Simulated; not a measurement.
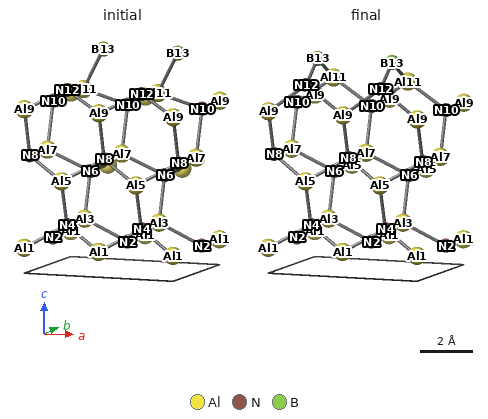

The structure of a slab of composition Al₆BN₆ (cut from the P6_3mc phase) before (left) and after (right) a constrained relaxation, at one scale.

A ball-and-stick model of the 2 × 1 repeat of the cell, outlined in the plane, without the vacuum, seen slightly off an axis.

Case: B put at a hollow Al-N-Al site. The slab is the (1 0 0) face of AlN with B on it. 6 atoms are held fixed.

Method: DFT r2SCAN, scalar-relativistic, plane waves, PAW.

Input file:
```yaml
crystal:
  lattice:
    - [3.1066653449, 0.0, 0.0]
    - [0.0, 4.9784048534, 0.0]
    - [0.0, 0.0, 25.277719256]
  atoms:
    - { symbol: Al, position: [0.0, 0.9983070978, 0.3362645148] }
    - { symbol: "N", position: [0.0, 0.6166929022, 0.3362645148] }
    - { symbol: Al, position: [0.5, 0.4983070978, 0.371743073] }
    - { symbol: "N", position: [0.5, 0.1166929022, 0.371743073] }
    - { symbol: Al, position: [0.5, 0.9983070978, 0.4427001897] }
    - { symbol: "N", position: [0.5, 0.6166929022, 0.4427001897] }
    - { symbol: Al, position: [0.0, 0.4963504973, 0.4760801696] }
    - { symbol: "N", position: [0.0, 0.1166534313, 0.4769050737] }
    - { symbol: Al, position: [0.0, 1.0037512033, 0.5515439175] }
    - { symbol: "N", position: [0.0, 0.62230364, 0.5490497368] }
    - { symbol: Al, position: [0.5, 0.4730790292, 0.5738905402] }
    - { symbol: "N", position: [0.5, 0.1216986231, 0.5815206625] }
    - { symbol: B, position: [0.8333333333, 0.3663779575, 0.6408614593], spin: 1.0 }
basis:
  ecutwfc: 500
kpoints:
  mp_grid: { grid: [9, 6, 1] }
hamiltonian:
  xc: r2scan
scf:
  occupations: { method: gaussian, width: 0.05 }
output:
  forces: true
  eigenvalues: true
  populations: true
  write_density: true
  write_potential: true
  elf: true
  volumetric_format: npy
magnetization:
  spin_polarized: true
relax:
  adjacent_minimum: "off"
  f_tol: 0.03
  max_steps: 70
  constraints: [{ sites: [0, 1, 2, 3, 4, 5] }]
efield:
  axis: 3
  dipole_correction: true
  ramp_width: 0.04
```

Run as
```bash
dft run input.yaml --threads 2 --pin off --max-ram 5120MiB --backend cpu --events-out ev --progress --plain --runs-dir out
```

Q: Summarise the run.

A: The run was cut off at its time limit before the relaxation converged, so the last structure is only a point on the way. The largest move is that of B13, 1.23 Å at 75° to the normal (−c side). By element the largest moves are B 1.23 Å, Al 0.74 Å, N 0.63 Å. The cell doesn't change. Some distances before and after: Al11–N12 3.235 → 2.023 Å, Al11–N12 (another image) 1.760 → 2.959 Å, N12–B13 2.192 → 1.425 Å, N8–Al9 1.969 → 1.855 Å. New near contacts form, among them: Al11–N12 (another periodic image) (3.23 → 2.02 Å), N12–B13 (2.19 → 1.43 Å). Near contacts open, among them: Al11–N12 (1.76 → 2.96 Å). Bond angles that change, for instance: N10–Al11–B13 144.5° → 109.2°, Al9–N10–Al11 113.2° → 91.7°, Al7–N10–Al11 101.2° → 121.1°. Over 13 geometry steps the energy falls by 2.751 eV per cell of the calculation. The largest force component left free by the constraints goes from 2.3 to 0.29 eV/Å. Cost: 40 min on 2 threads of AMD EPYC 7R43 64-Core Processor (Zen 3), with other jobs on the host, peak memory 2 GiB.

Limits of the set-up: the periodic images lie only 3.1 Å apart, so the values are limited by the cell's size.
